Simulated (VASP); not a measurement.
Geometry relaxation of TaN (part 3 of 3)

Continued. System: TaN (P6₃/mmc, 4 atoms in the cell). Method: Kohn-Sham DFT of a periodic cell, PBEsol with D3, VASP PAW PBE potentials, recommended, no spin polarisation (VASP 6.6.1); cutoff 600 eV, 10×10×5 k-mesh, fermi-dirac of 0.05 eV. The structure derives from a Materials Project entry.

Geometry of the input (Å; fractional positions):
```
2.9218  0.0000  0.0000
-1.4609  2.5303  0.0000
0.0000  0.0000  5.9165
Ta 0.0000  0.0000  0.5000
Ta 0.0000  0.0000  0.0000
N  0.3333  0.6667  0.2500
N  0.6667  0.3333  0.7500
```

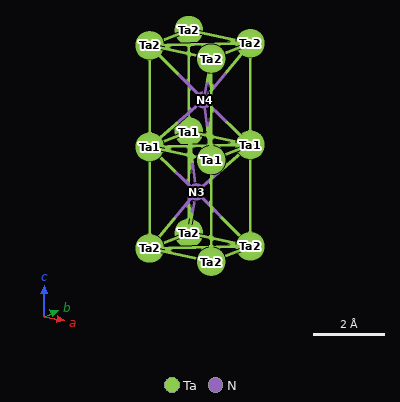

Fig. 1: The geometry at step 4 of the log (ball-and-stick view of the cell of the calculation, seen slightly off an axis; atoms are numbered from 1 in the order of the input).

## Parts of OUTCAR, continued
```
--------------------------------------- Ionic step        6  -------------------------------------------

 number of electron      31.9999995 magnetization

------------------------ aborting loop because EDIFF is reached ----------------------------------------

 Edisp (eV)   -1.24253

 E8    (eV) :    -0.7982

  FORCE on cell =-STRESS in cart. coord.  units (eV):
  Direction    XX          YY          ZZ          XY          YZ          ZX
  --------------------------------------------------------------------------------------
  -------------------------------------------------------------------------------------
  Total       0.20958     0.20958    -0.23640    -0.00000    -0.00000     0.00000
  in kB       8.01029     8.01029    -9.03510    -0.00000    -0.00000     0.00000
  external pressure =        2.33 kB  Pullay stress =        0.00 kB

 VOLUME and BASIS-vectors are now :
 -----------------------------------------------------------------------------
  energy-cutoff  :      600.00
  volume of cell :       41.92
      direct lattice vectors                 reciprocal lattice vectors
     2.873713684  0.000000000  0.000000000     0.347981779  0.200907374 -0.000000000
    -1.436856842  2.488709054  0.000000000    -0.000000000  0.401814747 -0.000000000
     0.000000000  0.000000000  5.861365208    -0.000000000 -0.000000000  0.170608717

 POSITION                                       TOTAL-FORCE (eV/Angst)
 -----------------------------------------------------------------------------------
      2.87371      0.00000      2.93068         0.000000      0.000000      0.000000
      2.87371      0.00000      0.00000         0.000000      0.000000      0.000000
     -0.00000      1.65914      1.46534        -0.000000     -0.000000     -0.000000
      1.43686      0.82957      4.39602        -0.000000      0.000000      0.000000
 -----------------------------------------------------------------------------------
    total drift:                               -0.000000      0.000000     -0.000000

  FREE ENERGIE OF THE ION-ELECTRON SYSTEM (eV)
  ---------------------------------------------------
  free  energy   TOTEN  =       -48.0131632507 eV

  energy  without entropy=      -48.0032842555  energy(sigma->0) =      -48.00822375

--------------------------------------- Ionic step        7  -------------------------------------------

 number of electron      31.9999996 magnetization

------------------------ aborting loop because EDIFF is reached ----------------------------------------

 Edisp (eV)   -1.24140

 E8    (eV) :    -0.7972

  FORCE on cell =-STRESS in cart. coord.  units (eV):
  Direction    XX          YY          ZZ          XY          YZ          ZX
  --------------------------------------------------------------------------------------
  -------------------------------------------------------------------------------------
  Total       0.06560     0.06560     0.06745    -0.00000    -0.00000     0.00000
  in kB       2.50671     2.50671     2.57749    -0.00000    -0.00000     0.00000
  external pressure =        2.53 kB  Pullay stress =        0.00 kB

 VOLUME and BASIS-vectors are now :
 -----------------------------------------------------------------------------
  energy-cutoff  :      600.00
  volume of cell :       41.93
      direct lattice vectors                 reciprocal lattice vectors
     2.876631025  0.000000000  0.000000000     0.347628873  0.200703623 -0.000000000
    -1.438315513  2.491235545  0.000000000    -0.000000000  0.401407246 -0.000000000
     0.000000000  0.000000000  5.850781070    -0.000000000 -0.000000000  0.170917351

 POSITION                                       TOTAL-FORCE (eV/Angst)
 -----------------------------------------------------------------------------------
      0.00000      0.00000      2.92539         0.000000     -0.000000     -0.000000
     -0.00000      0.00000      0.00000         0.000000     -0.000000     -0.000000
     -0.00000      1.66082      1.46270         0.000000     -0.000000     -0.000000
      1.43832      0.83041      4.38809        -0.000000      0.000000      0.000000
 -----------------------------------------------------------------------------------
    total drift:                               -0.000000      0.000000      0.000000

  FREE ENERGIE OF THE ION-ELECTRON SYSTEM (eV)
  ---------------------------------------------------
  free  energy   TOTEN  =       -48.0136054198 eV

  energy  without entropy=      -48.0037842314  energy(sigma->0) =      -48.00869483

--------------------------------------- Ionic step        8  -------------------------------------------

 number of electron      31.9999996 magnetization

------------------------ aborting loop because EDIFF is reached ----------------------------------------

 Edisp (eV)   -1.23925

 E8    (eV) :    -0.7957

  FORCE on cell =-STRESS in cart. coord.  units (eV):
  Direction    XX          YY          ZZ          XY          YZ          ZX
  --------------------------------------------------------------------------------------
  -------------------------------------------------------------------------------------
  Total      -0.09879    -0.09879    -0.10910     0.00000    -0.00000     0.00000
  in kB      -3.76768    -3.76768    -4.16117     0.00000    -0.00000     0.00000
  external pressure =       -3.90 kB  Pullay stress =        0.00 kB

 VOLUME and BASIS-vectors are now :
 -----------------------------------------------------------------------------
  energy-cutoff  :      600.00
  volume of cell :       42.01
      direct lattice vectors                 reciprocal lattice vectors
     2.878431352  0.000000000  0.000000000     0.347411447  0.200578092 -0.000000000
    -1.439215676  2.492794674 -0.000000000    -0.000000000  0.401156184 -0.000000000
     0.000000000  0.000000000  5.854476623    -0.000000000  0.000000000  0.170809462

 POSITION                                       TOTAL-FORCE (eV/Angst)
 -----------------------------------------------------------------------------------
     -1.43922      2.49279      2.92724        -0.000000     -0.000000     -0.000000
     -1.43922      2.49279     -0.00000         0.000000      0.000000     -0.000000
     -0.00000      1.66186      1.46362         0.000000     -0.000000     -0.000000
      1.43922      0.83093      4.39086        -0.000000      0.000000      0.000000
 -----------------------------------------------------------------------------------
    total drift:                               -0.000000      0.000000      0.000000

  FREE ENERGIE OF THE ION-ELECTRON SYSTEM (eV)
  ---------------------------------------------------
  free  energy   TOTEN  =       -48.0135576776 eV

  energy  without entropy=      -48.0037254058  energy(sigma->0) =      -48.00864154

--------------------------------------- Ionic step        9  -------------------------------------------

 number of electron      31.9999996 magnetization

 Free energy of the ion-electron system (eV)
  ---------------------------------------------------
  ext. energy  EPLUGINS =         0.00000000
  ---------------------------------------------------
  free energy    TOTEN  =       -46.77294244 eV

  energy without entropy =      -46.76311761  energy(sigma->0) =      -46.76803003

 E-fermi :   8.3635     XC(G=0): -13.6555     alpha+bet :-15.5604

 val. band max:        8.3253234254   @ k =   0.1000   0.1000   0.4000
 cond. band min:       8.3775559156   @ k =   0.1000   0.0000   0.2000
 fundamental gap:      0.0522324903
 Fermi energy:         8.3634964371

 k-point     1 :       0.0000    0.0000    0.0000
  band No.  band energies     occupation
      1     -27.1801      2.00000
      2     -26.3231      2.00000
      3     -26.0211      2.00000
      4     -26.0211      2.00000
      5     -25.9515      2.00000
      6     -25.9515      2.00000
      7      -9.4050      2.00000
      8      -6.7762      2.00000
      9      -1.1231      2.00000
     10       3.4251      2.00000
     11       3.4251      2.00000
     12       3.8764      2.00000
     13       4.8251      2.00000
     14       6.3951      2.00000
     15       6.3951      2.00000
     16       8.1173      1.98555
     17       8.1173      1.98555
     18       8.9640      0.00001
     19       8.9640      0.00001
     20      10.7944      0.00000

 k-point     2 :       0.1000    0.0000    0.0000
  band No.  band energies     occupation
      1     -27.1505      2.00000
      2     -26.3056      2.00000
      3     -26.1520      2.00000
      4     -26.0712      2.00000
      5     -26.0488      2.00000
      6     -25.9774      2.00000
      7      -9.1687      2.00000
      8      -6.8631      2.00000
      9      -0.7487      2.00000
     10       3.2743      2.00000
     11       3.4951      2.00000
     12       4.1136      2.00000
     13       4.1966      2.00000
     14       5.3863      2.00000
     15       5.9878      2.00000
     16       8.3097      1.49119
     17       8.4964      0.13110
     18       8.9554      0.00001
     19       9.5220      0.00000
     20      10.8971      0.00000

 k-point     3 :       0.2000    0.0000    0.0000
  band No.  band energies     occupation
      1     -27.0721      2.00000
      2     -26.4820      2.00000
      3     -26.3755      2.00000
      4     -26.2594      2.00000
      5     -26.1207      2.00000
      6     -26.0448      2.00000
      7      -8.5470      2.00000
      8      -7.0675      2.00000
      9       0.1929      2.00000
     10       2.9178      2.00000
     11       3.1422      2.00000
     12       3.2605      2.00000
     13       3.5232      2.00000
     14       4.9554      2.00000
     15       5.4818      2.00000
     16       8.0692      1.99445
     17       9.0021      0.00001
     18       9.5874      0.00000
     19      10.6016      0.00000
     20      11.2512      0.00000

 k-point     4 :       0.3000    0.0000    0.0000
  band No.  band energies     occupation
      1     -26.9760      2.00000
      2     -26.8646      2.00000
      3     -26.7336      2.00000
      4     -26.2082      2.00000
      5     -26.2021      2.00000
      6     -26.1269      2.00000
      7      -7.9061      2.00000
      8      -7.1000      2.00000
      9       0.8845      2.00000
     10       1.2969      2.00000
     11       2.7553      2.00000
     12       2.8278      2.00000
     13       3.2608      2.00000
     14       5.1976      2.00000
     15       5.4104      2.00000
     16       7.3102      2.00000
     17       9.8554      0.00000
     18      11.1516      0.00000
     19      11.8128      0.00000
     20      11.8736      0.00000

 k-point     5 :       0.4000    0.0000    0.0000
  band No.  band energies     occupation
      1     -27.1657      2.00000
      2     -27.0110      2.00000
      3     -26.8892      2.00000
      4     -26.2779      2.00000
      5     -26.1923      2.00000
      6     -26.1552      2.00000
      7      -7.8737      2.00000
      8      -6.4810      2.00000
      9      -0.2035      2.00000
     10       0.6503      2.00000
     11       2.7700      2.00000
     12       2.9416      2.00000
     13       3.6887      2.00000
     14       4.7869      2.00000
     15       5.5171      2.00000
     16       6.5156      2.00000
     17      11.4115      0.00000
     18      11.7578      0.00000
     19      12.8915      0.00000
     20      12.9770      0.00000

 [... the levels of 18 k-points are left out ...]

 k-point    24 :       0.4000    0.1000    0.2000
  band No.  band energies     occupation
      1     -27.1972      2.00000
      2     -27.0708      2.00000
      3     -26.7932      2.00000
      4     -26.3684      2.00000
      5     -26.2931      2.00000
      6     -26.2098      2.00000
      7      -7.6642      2.00000
      8      -6.4549      2.00000
      9      -0.2695      2.00000
     10       1.0136      2.00000
     11       1.9452      2.00000
     12       3.2929      2.00000
     13       3.6440      2.00000
     14       3.9398      2.00000
     15       6.1367      2.00000
     16       6.5974      2.00000
     17      11.1849      0.00000
     18      11.8972      0.00000
     19      12.5487      0.00000
     20      13.4272      0.00000

 [... further k-points ...]

------------------------ aborting loop because EDIFF is reached ----------------------------------------

 Edisp (eV)   -1.24068

 E8    (eV) :    -0.7967

  FORCE on cell =-STRESS in cart. coord.  units (eV):
  Direction    XX          YY          ZZ          XY          YZ          ZX
  --------------------------------------------------------------------------------------
  -------------------------------------------------------------------------------------
  Total      -0.00252    -0.00252    -0.00421     0.00000    -0.00000     0.00000
  in kB      -0.09618    -0.09618    -0.16062     0.00000    -0.00000     0.00000
  external pressure =       -0.12 kB  Pullay stress =        0.00 kB

 VOLUME and BASIS-vectors are now :
 -----------------------------------------------------------------------------
  energy-cutoff  :      600.00
  volume of cell :       41.96
      direct lattice vectors                 reciprocal lattice vectors
     2.877233908  0.000000000  0.000000000     0.347556032  0.200661569 -0.000000000
    -1.438616954  2.491757657 -0.000000000    -0.000000000  0.401323137 -0.000000000
     0.000000000  0.000000000  5.852018614    -0.000000000 -0.000000000  0.170881206

 POSITION                                       TOTAL-FORCE (eV/Angst)
 -----------------------------------------------------------------------------------
      0.00000      0.00000      2.92601        -0.000000     -0.000000     -0.000000
      0.00000      0.00000      0.00000        -0.000000      0.000000     -0.000000
     -0.00000      1.66117      1.46300        -0.000000      0.000000     -0.000000
      1.43862      0.83059      4.38901         0.000000     -0.000000      0.000000
 -----------------------------------------------------------------------------------
    total drift:                               -0.000000      0.000000      0.000000

  FREE ENERGIE OF THE ION-ELECTRON SYSTEM (eV)
  ---------------------------------------------------
  free  energy   TOTEN  =       -48.0136253395 eV

  energy  without entropy=      -48.0038005096  energy(sigma->0) =      -48.00871292

 reached required accuracy - stopping structural energy minimisation
```

## CONTCAR
```
TaN
   1.00000000000000
     2.8772339078834110    0.0000000000008782    0.0000000000000000
    -1.4386169539901827    2.4917576568812159   -0.0000000000000000
     0.0000000000000000    0.0000000000000000    5.8520186143487374
  Ta              N
     2     2
Direct
     0.0000000000000000    0.0000000000000000    0.5000000000000000
     0.0000000000000000    0.0000000000000000    0.0000000000000000
     0.3333333332999970    0.6666666667000030    0.2500000000000000
     0.6666666667000030    0.3333333332999970    0.7500000000000000

  0.00000000E+00  0.00000000E+00  0.00000000E+00
  0.00000000E+00  0.00000000E+00  0.00000000E+00
  0.00000000E+00  0.00000000E+00  0.00000000E+00
  0.00000000E+00  0.00000000E+00  0.00000000E+00
```

## Trajectory as extended XYZ (Å, eV, eV/Å), 9 frames, from step=0 to step=8
```
4
Lattice="2.9218 0.0000 0.0000 -1.4609 2.5303 0.0000 0.0000 0.0000 5.9165" Properties=species:S:1:pos:R:3:forces:R:3 step=0 energy=-47.93413
Ta    0.0000    0.0000    2.9583    0.0000   0.0000   0.0000
Ta    0.0000    0.0000    0.0000    0.0000   0.0000   0.0000
N     0.0000    1.6869    1.4791    0.0000   0.0000   0.0000
N     1.4609    0.8434    4.4374    0.0000   0.0000   0.0000
4
Lattice="2.7874 0.0000 0.0000 -1.3937 2.4140 -0.0000 0.0000 0.0000 5.6599" Properties=species:S:1:pos:R:3:forces:R:3 step=1 energy=-47.53013
Ta    0.0000    0.0000    2.8299    0.0000   0.0000   0.0000
Ta    0.0000    0.0000    5.6599    0.0000   0.0000   0.0000
N     0.0000    1.6093    1.4150    0.0000   0.0000   0.0000
N     1.3937    0.8047    4.2449    0.0000   0.0000   0.0000
4
Lattice="2.8824 0.0000 0.0000 -1.4412 2.4962 -0.0000 0.0000 0.0000 5.8413" Properties=species:S:1:pos:R:3:forces:R:3 step=2 energy=-48.01280
Ta    0.0000    0.0000    2.9206    0.0000   0.0000   0.0000
Ta    0.0000    0.0000    0.0000    0.0000   0.0000   0.0000
N     0.0000    1.6641    1.4603    0.0000   0.0000   0.0000
N     1.4412    0.8321    4.3810    0.0000   0.0000   0.0000
4
Lattice="2.8811 0.0000 0.0000 -1.4406 2.4951 -0.0000 0.0000 0.0000 5.8389" Properties=species:S:1:pos:R:3:forces:R:3 step=3 energy=-48.01289
Ta    0.0000    0.0000    2.9195    0.0000   0.0000   0.0000
Ta    0.0000    0.0000    5.8389    0.0000   0.0000   0.0000
N     0.0000    1.6634    1.4597    0.0000   0.0000   0.0000
N     1.4406    0.8317    4.3792    0.0000   0.0000   0.0000
4
Lattice="2.8803 0.0000 0.0000 -1.4402 2.4944 -0.0000 0.0000 0.0000 5.8374" Properties=species:S:1:pos:R:3:forces:R:3 step=4 energy=-48.01288
Ta    0.0000    0.0000    2.9187    0.0000   0.0000   0.0000
Ta    0.0000    0.0000    0.0000    0.0000   0.0000   0.0000
N     0.0000    1.6630    1.4593    0.0000   0.0000   0.0000
N     1.4402    0.8315    4.3780    0.0000   0.0000   0.0000
4
Lattice="2.8737 0.0000 0.0000 -1.4369 2.4887 0.0000 0.0000 0.0000 5.8614" Properties=species:S:1:pos:R:3:forces:R:3 step=5 energy=-48.01316
Ta    2.8737    0.0000    2.9307    0.0000   0.0000   0.0000
Ta    2.8737    0.0000    0.0000    0.0000   0.0000   0.0000
N     0.0000    1.6591    1.4653    0.0000   0.0000   0.0000
N     1.4369    0.8296    4.3960    0.0000   0.0000   0.0000
4
Lattice="2.8766 0.0000 0.0000 -1.4383 2.4912 0.0000 0.0000 0.0000 5.8508" Properties=species:S:1:pos:R:3:forces:R:3 step=6 energy=-48.01361
Ta    0.0000    0.0000    2.9254    0.0000   0.0000   0.0000
Ta    0.0000    0.0000    0.0000    0.0000   0.0000   0.0000
N     0.0000    1.6608    1.4627    0.0000   0.0000   0.0000
N     1.4383    0.8304    4.3881    0.0000   0.0000   0.0000
4
Lattice="2.8784 0.0000 0.0000 -1.4392 2.4928 -0.0000 0.0000 0.0000 5.8545" Properties=species:S:1:pos:R:3:forces:R:3 step=7 energy=-48.01356
Ta   -1.4392    2.4928    2.9272    0.0000   0.0000   0.0000
Ta   -1.4392    2.4928    0.0000    0.0000   0.0000   0.0000
N     0.0000    1.6619    1.4636    0.0000   0.0000   0.0000
N     1.4392    0.8309    4.3909    0.0000   0.0000   0.0000
4
Lattice="2.8772 0.0000 0.0000 -1.4386 2.4918 -0.0000 0.0000 0.0000 5.8520" Properties=species:S:1:pos:R:3:forces:R:3 step=8 energy=-48.01363
Ta    0.0000    0.0000    2.9260    0.0000   0.0000   0.0000
Ta    0.0000    0.0000    0.0000    0.0000   0.0000   0.0000
N     0.0000    1.6612    1.4630    0.0000   0.0000   0.0000
N     1.4386    0.8306    4.3890    0.0000   0.0000   0.0000
```

## Key numbers

```tsv
quantity	value
outcome	converged
space group (tolerance 0.01 Å)	P6₃/mmc (194)
electrons treated	32
free energy	−48.0136 eV
dispersion energy	−1.2407 eV
Fermi energy	8.363 eV
gap on the k-point mesh	none (metallic)
pressure	−0.01 GPa
final volume	41.96 Å³
largest force (length of the vector) at the end	under 0.001 eV/Å
final cell	a = 2.877 Å, b = 2.877 Å, c = 5.852 Å, α = 90.00°, β = 90.00°, γ = 120.00°
hardware	1 thread of Intel Xeon (Granite Rapids), 128 GiB of memory available, shared host
wall time	65 s
peak memory	0.21 GiB
```

## Remarks

Spin–orbit coupling is left out, which matters for Ta.
